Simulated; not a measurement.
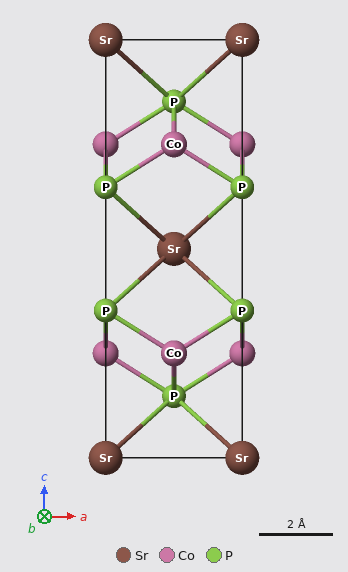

A crystal of SrCo2P2 (set up in I4/mmm), before the relaxation. The picture is a ball-and-stick view of the conventional cell (2 times the calculation's cell), seen along the b axis. Lengths and directions refer to the drawn axes.

The run lets cell and atoms move.

Level of theory: Kohn-Sham DFT of a periodic cell, PBEsol with D4, built-in PAW.

The input:
```yaml
crystal:
  lattice:
    - [-1.897, 1.897, 5.805]
    - [1.897, -1.897, 5.805]
    - [1.897, 1.897, -5.805]
  atoms:
    - { symbol: Sr, position: [0.0, 0.0, 0.0] }
    - { symbol: Co, position: [0.25, 0.75, 0.5], spin: 2.0 }
    - { symbol: Co, position: [0.75, 0.25, 0.5], spin: 2.0 }
    - { symbol: P, position: [0.6475, 0.6475, 0.0] }
    - { symbol: P, position: [0.3525, 0.3525, 0.0] }
hamiltonian:
  xc: pbesol
  pseudopotentials: { kind: paw }
  dispersion: d4
magnetization:
  spin_polarized: true
kpoints:
  mp_grid: { grid: [10, 10, 10] }
scf:
  occupations: { method: fermi_dirac, width: 0.05 }
output:
  forces: true
  stress: true
relax:
  f_tol: 0.01
  max_steps: 40
  cell: { stress_tol: 0.05 }
```

Launched with:
```bash
dft run input.yaml --threads 2 --pin off --max-ram 5632MiB --backend cpu --events-out ev --progress --plain --runs-dir out
```

### Predict the outcome.

After 5 accepted moves (6 points after the start) the energy has fallen by 0.180 eV per cell of the calculation. Largest force component: 0.83 eV/Å at the start, under 0.0001 eV/Å at the end. The pressure goes from −8.74 to −0.03 GPa. At 1 point the geometry stayed and the basis and grid were re-selected for the new cell (energy shift of 1.7 meV per cell of the calculation at most each time). The largest moves relative to the cell, 0.004 Å, are those of P atoms. Sr and Co stay in place. Cell: a = b 3.794 → 3.697 Å (−2.5 %), c 11.610 → 11.345 Å (−2.3 %). Volume −7.2 %. Among the contacts that change: P–Sr 3.183 → 3.106 Å, Co–P 2.239 → 2.182 Å. The space group stays I4/mmm (No. 139). The run took 69 s on 2 threads of AMD EPYC 9R14 (Zen 4), with other jobs on the host, peak memory 0.76 GiB.

After the run, drawn alike:

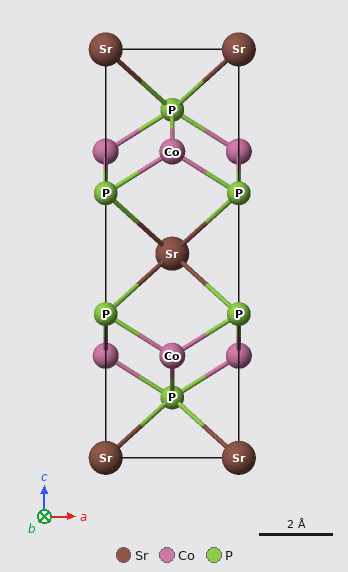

Limits of the set-up: only the magnetic order of this start and cell was tried (total moment 0.5 μB per cell).
